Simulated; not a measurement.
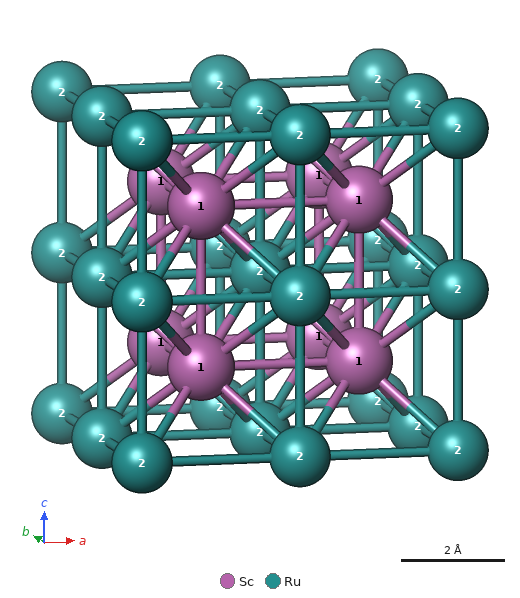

This is crystalline ScRu (set up in Pm-3m). A ball-and-stick model of the cell of the calculation, repeated 2 × 2 × 2 with one cell outlined, seen slightly off an axis.

Theory: DFT PBEsol, scalar-relativistic, plane waves, PAW. (plane-wave cutoff 420 eV; k-point mesh 14 × 14 × 14; occupations gaussian; smearing width 0.1 eV; no spin polarisation)

Change: Biaxial strain in the a–b plane, −6.0 %, is applied. The c axis and the atoms are relaxed.

Q: What does the calculation give for the changed structure?

A: It costs 106 meV per atom. Pressure: 0.0 GPa before, 11.7 GPa after. The principal stresses (compression positive) are 0.0 GPa along c and 17.5 GPa across it. It is metallic before and after. Cell: a = b 3.167 → 2.977 Å (−6.0 %), c 3.167 → 3.379 Å (+6.7 %). Volume −5.7 %. No atom moves by more than 0.005 Å relative to the cell. Near-neighbour distances before and after: Sc–Sc 3.167 → 2.977 to 3.379 Å, Ru–Ru 3.167 → 2.977 to 3.379 Å, Ru–Sc 2.742 → 2.699 Å. The space group (tolerance 0.01 Å) goes from Pm-3m (No. 221) to P4/mmm (No. 123).

Drawn alike, the variant:

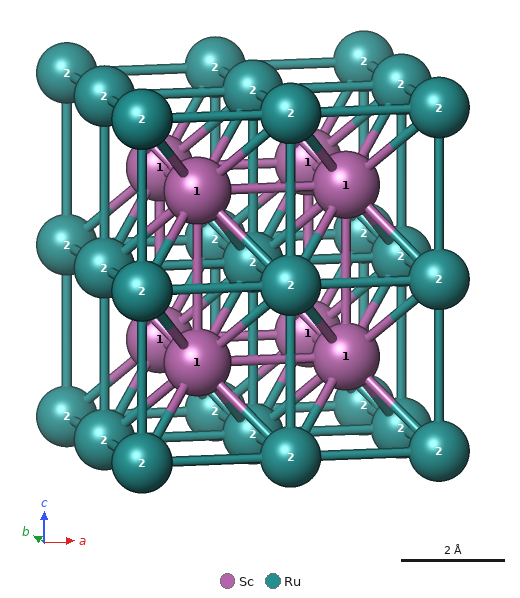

Wall times with 2 atoms in the input, where recorded: PBEsol single point, 3.5 s; PBEsol cell relaxation, 32 s. They ran on one thread (processor not recorded). Each time covers all that its run computed. The program was a development build.
